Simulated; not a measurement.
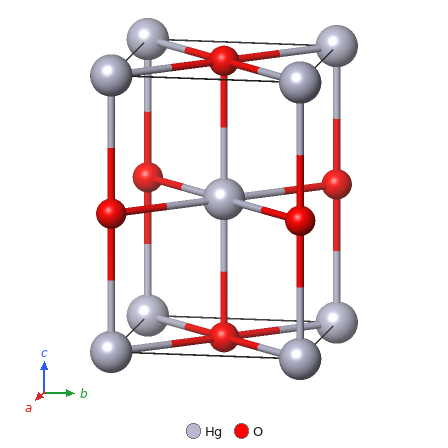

System: HgO, space group I4/mmm (No. 139). The picture shows the cell.

Structure:
```
CELL_PARAMETERS angstrom
3.37968 0.00000 0.00000
0.00000 3.37968 0.00000
0.00000 0.00000 4.94731
ATOMIC_POSITIONS crystal
Hg 0.00000 0.00000 0.00000
Hg 0.50000 0.50000 0.50000
O 0.50000 0.50000 0.00000
O 0.00000 0.00000 0.50000
```

One of the inputs:
```
crystal:
  lattice:
    - [3.379676145, 0.0, 0.0]
    - [0.0, 3.379676145, 0.0]
    - [0.0, 0.0, 4.9473068384]
  atoms:
    - { symbol: Hg, position: [0.0, 0.0, 0.0] }
    - { symbol: Hg, position: [0.5, 0.5, 0.5] }
    - { symbol: O, position: [0.5, 0.5, 0.0] }
    - { symbol: O, position: [0.0, 0.0, 0.5] }
basis:
  ecutwfc: 420
kpoints:
  mp_grid: { grid: [12, 12, 8] }
hamiltonian:
  xc: pbesol
scf:
  occupations: { method: gaussian, width: 0.1 }
output:
  forces: true
  stress: true
  eigenvalues: true
```

Run as:
```bash
dft run input.yaml --threads 1 --pin off --max-ram 1331MiB --backend cpu --events-out ev --progress --plain --runs-dir out
```

Computed with an electronic-structure code: energy, stress and cell of a relaxed crystal along a series of strains, atoms and what the cell freedom names relaxed within the symmetry; stress is positive in compression; plane waves with PAW datasets, Γ-centred k mesh; energies extrapolated to zero smearing. Level: PBEsol, no spin polarisation.

```json
{"setting": "wave cutoff", "value": "420 eV"}
{"setting": "k mesh", "value": "12×12×8"}
{"setting": "occupations", "value": "Gaussian"}
{"setting": "smearing width", "value": "0.1 eV"}
{"setting": "strain kind", "value": "isotropic"}
{"setting": "cell freedom", "value": "cell held, all vectors scaled"}
```

Predict the energy change and stress zz against strain. The strain takes the values −6, −4, −2, 0, 2, 4, 6 %.

The energy rises on both sides of the starting structure, which is therefore the lowest of these points. The energy change is 248 meV/atom at strain −6 % and 151 meV/atom at 6 %; the lowest computed point is at strain 0 % (0 meV/atom). The stress zz falls from 37.13 GPa at strain −6 % to −13.86 GPa at 6 %, and changes sign near 0 %. The solid is metallic at every point.

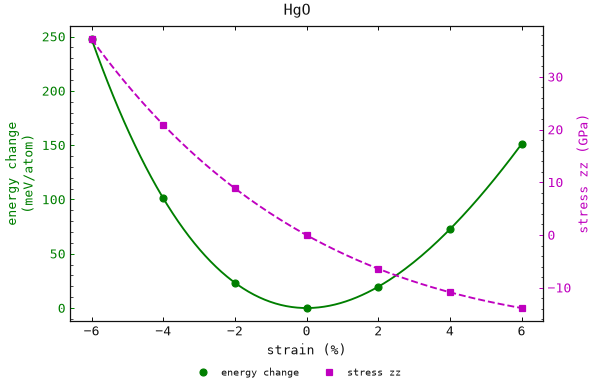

Run times: 7 timed runs behind this (PBEsol single point; inputs of 4 atoms) needed 7.4 to 11 s of wall time each (median 9.6 s), on one thread (processor not recorded). The program was a development build.
